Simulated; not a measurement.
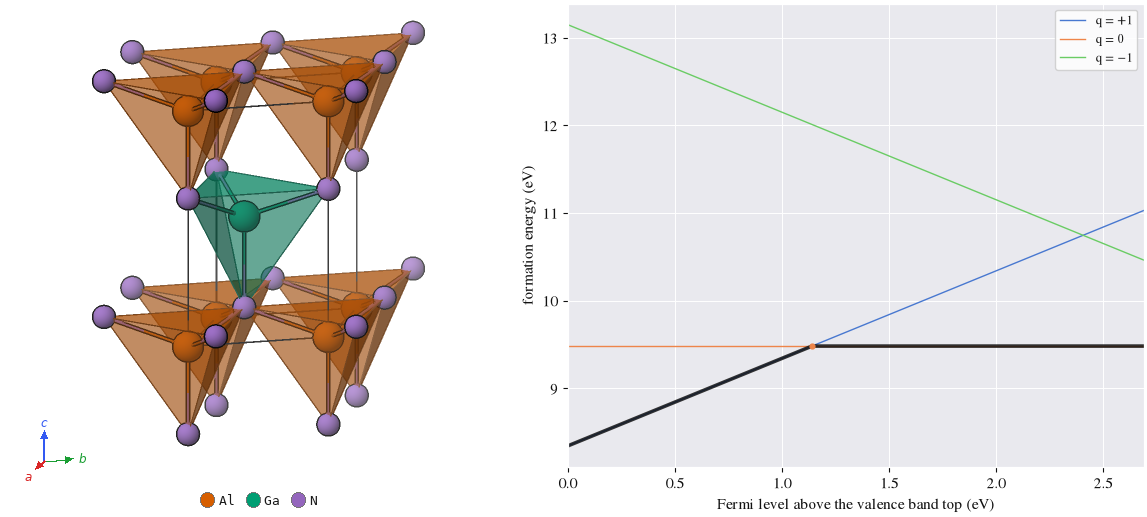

Computed with an electronic-structure code: charge states of a point defect in a periodic supercell, each relaxed, energies over the elements' standard states with the Fermi level at the host's valence band top, point-charge and potential alignment terms added, no band filling term, levels over that top; plane waves with PAW datasets; energies extrapolated to zero smearing. Level: PBE, allowed, no spin-orbit coupling.

host atoms in supercell 36; wave cutoff 420 eV; k mesh 2×2×2; occupations Gaussian; smearing width 0.01 eV; k shift (0.5, 0.5, 0.5) (mesh steps); start displacement 0.05 Å; defect kind substitution; removed element N; added element Bi; defect place (0.6667, 0.3333, 0.1117) (fraction of the host cell vector); host gap 2.687 eV; static dielectric xx yy zz (9.31, 9.31, 10.51).

Cell as given: a = 3.172 Å, b = 3.172 Å, c = 5.143 Å, α = 90.00°, β = 90.00°, γ = 120.00°; 4 atoms.

**Figure.** Formation energy of each charge state against the Fermi level for substitution (removed N, added Bi) in AlGaN₂. The thick line follows the lowest charge state; the axis spans the host's computed gap. The cell is drawn beside the plot.

The stable charge changes at 1.14 eV (+1/0) above the valence band top. Of the charges run, the lowest is +1 at the valence band top, 0 at mid-gap and 0 at the conduction band bottom, 2.69 eV higher. With the Fermi level at mid-gap the formation energy is 9.5 eV against the elements' standard states.

Note: a crossing between the sampled k points may be missed; atoms far too close; charged cell in a neutralising background; coarse k mesh; narrow smearing for a metal; potential alignment in doubt; random start near the defect, other minima possible; small supercell.

Wall-clock times with 36 atoms in the input: PBE single point, 8.2 s on 4 threads of Arm Neoverse V1; PBE relaxation (3 runs), 1.8 to 9.7 min each on 4 threads of Intel Xeon at 2.5 GHz (Skylake/Cascade Lake). Launch command of the longest: `dft run input.yaml --threads 4 --pin off --max-ram 10240MiB --backend cpu --events-out ev --progress --plain --runs-dir out`. The times give a sense of scale, and aren't a controlled comparison. The machines were shared, so the times are rough. The program was a development build.
